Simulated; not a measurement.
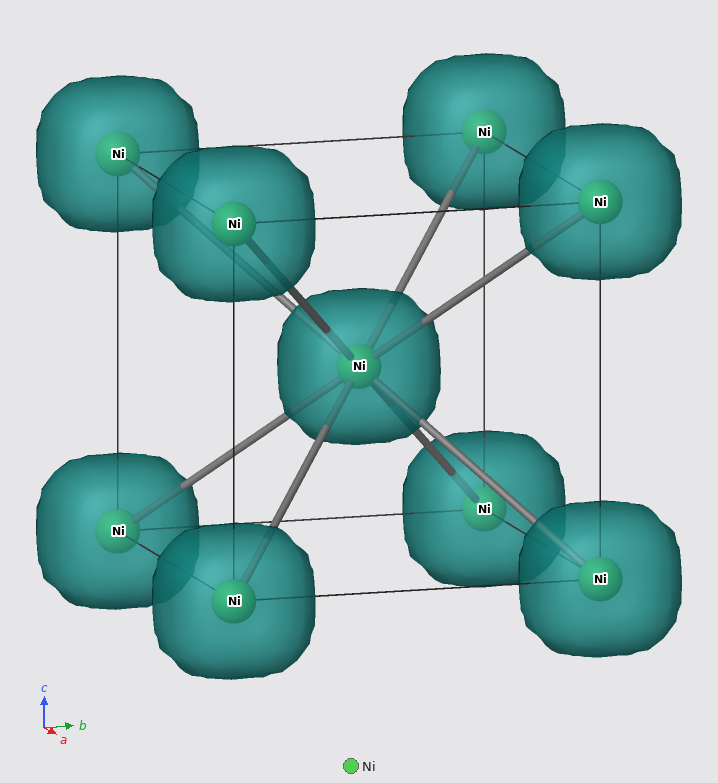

The picture shows: Ni. Isosurface of the spin density (up minus down) at +0.15 e/Å³ (teal), seen slightly off an axis. Sticks mark near contacts.

Space group Im-3m; a structure from a database of computed crystals, not necessarily the ambient phase; computed pressure about −3 GPa in this cell; spin-polarised.

These are results of an electronic-structure code, DFT PBEsol, scalar-relativistic, plane waves, PAW, not measurements.

In a PAW calculation such maps are meaningful between the atoms, not at the nuclei.

Which atoms carry the moments, and with what signs?

Answer. The spin density sits on Ni: +0.6 μB (×2) in one cell of 2 atoms: parallel moments, as they must be, since the calculation's own cell holds one magnetic site. The cell of the calculation (1 atoms) carries 0.5 μB of net spin moment.

Time and hardware: the PBEsol single point behind this took 22 s on one thread of Intel Xeon at 2.5 GHz (Skylake/Cascade Lake), with a peak memory of 0.4 GiB. The host was shared with other jobs. The program was a development build.
